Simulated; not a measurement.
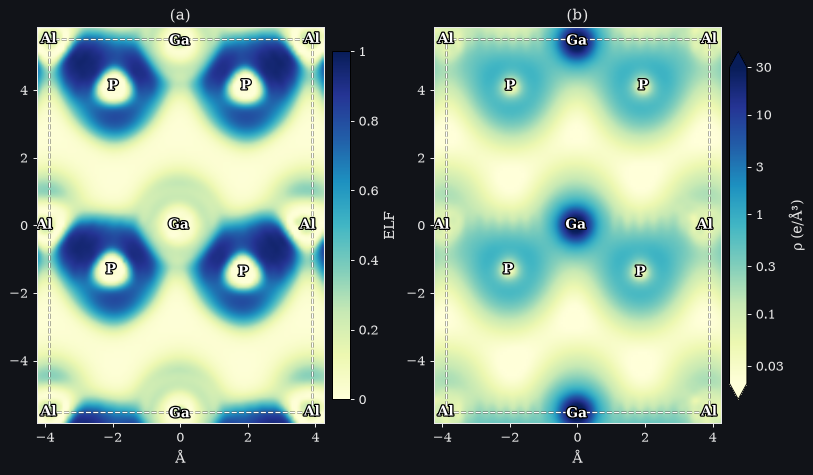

Figure 1: Al₄Ga₄P₈H (cell charge +1, with a compensating background) (cell with a defect). (a) ELF; (b) valence pseudo-density on the (011) plane of the calculation cell.

Level of theory: DFT PBE, scalar-relativistic, plane waves, PAW.

Describe what can be read from this map.

Atoms in the plane: Al, Ga and P. Al–P (2.37 Å): ρ is about 0.52 e/Å³ halfway; the ELF peaks at about 0.95 between the atoms; localised, covalent bonding. Ga–P (2.38 Å): ρ at the midpoint is about 0.52 e/Å³; the ELF peaks at about 0.90 in the valence shell of P, 0.8 Å from its nucleus, and is about 0.75 at the midpoint. Between the atoms the lowest density in this plane is 0.02 e/Å³.

Does the calculation give a band gap?

It is gapped, with a Kohn–Sham gap of 0.98 eV at the computed k-points, an upper bound to the gap of this method.

A run of the PBE relaxation behind this (17 atoms in its input) needed 2.2 min of wall time on 4 threads of AMD EPYC 7B13 (Zen 3), with a peak memory of 1 GiB. The host was shared, and the program was a development build.
